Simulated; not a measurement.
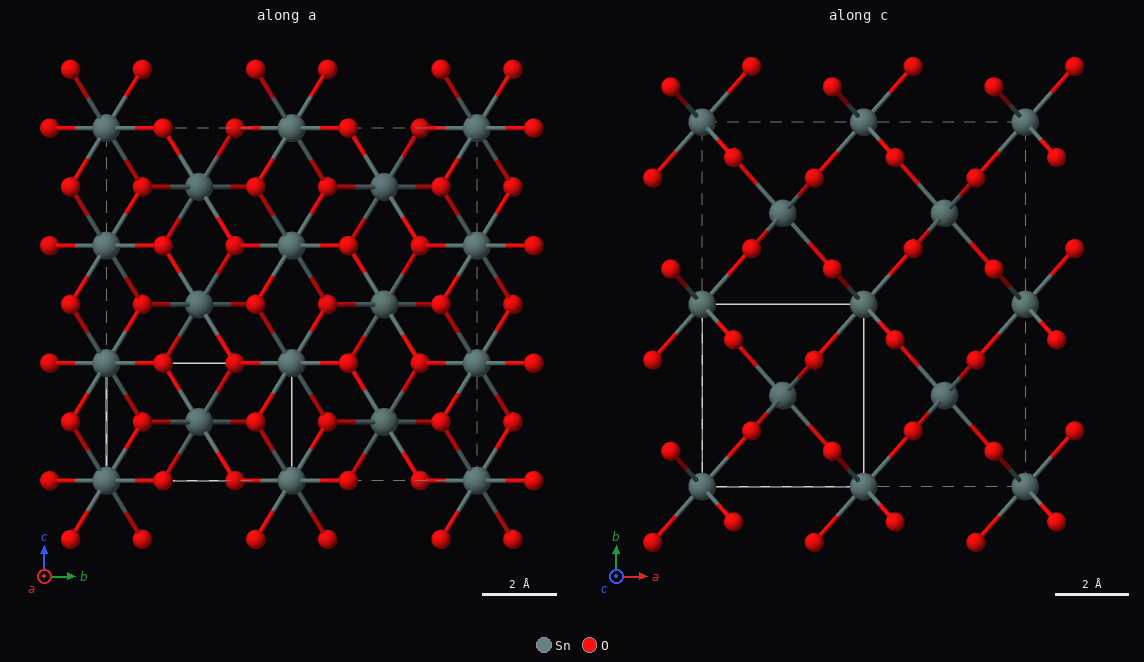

View along the a axis and along the c axis, drawn as a ball-and-stick model. The simulation cell (solid box) is repeated to 2×2×3 cells. A few atoms beyond the faces are included.

Input deck:
```yaml
crystal:
  lattice:
    - [4.4742290166, 0.0, 0.0]
    - [0.0, 5.0456610746, 0.0]
    - [0.0, 0.0, 3.2007107555]
  atoms:
    - { symbol: Sn, position: [0.5, 0.5, 0.5] }
    - { symbol: Sn, position: [0.0, 0.0, 0.0] }
    - { symbol: O, position: [0.3058623572, 0.3059582262, 0.0] }
    - { symbol: O, position: [0.8058623572, 0.1940417738, 0.5] }
    - { symbol: O, position: [0.1941376428, 0.8059582262, 0.5] }
    - { symbol: O, position: [0.6941376428, 0.6940417738, 0.0] }
basis:
  ecutwfc: 500
kpoints:
  mp_grid: { grid: [6, 6, 8] }
hamiltonian:
  xc: r2scan
scf:
  occupations: { method: gaussian, width: 0.05 }
output:
  forces: true
  stress: true
  eigenvalues: true
```
Run as:
```sh
dft run input.yaml --threads 1 --pin off --max-ram 2560MiB --backend cpu --events-out ev --progress --plain --runs-dir out
```

Run with DFT r2SCAN, scalar-relativistic, plane waves, PAW and these settings: a 500 eV plane-wave basis, k-point mesh 6×6×8, Gaussian smearing of 0.05 eV, no spin polarisation.

> Is it conducting or gapped at this level?

A semiconductor at this level, with a gap of 1.69 eV on the k-mesh (the true edges may lie between mesh points, so the gap can be somewhat smaller).

> What is the computed pressure?

The computed pressure is 0.0 GPa, close to zero. The stress isn't hydrostatic: its largest component is 5.9 GPa in size.

It goes back to a structure listed in the Materials Project. The cell was then strained or its atoms displaced on purpose. A calculation with the program used it as input.

The r2SCAN single point behind this (6 atoms in its input) took 37 s of wall time on one thread of Intel Xeon at 2.5 GHz (Skylake/Cascade Lake), with a peak memory of 0.63 GiB. The host was shared, so the time is rough. The program was a development build.
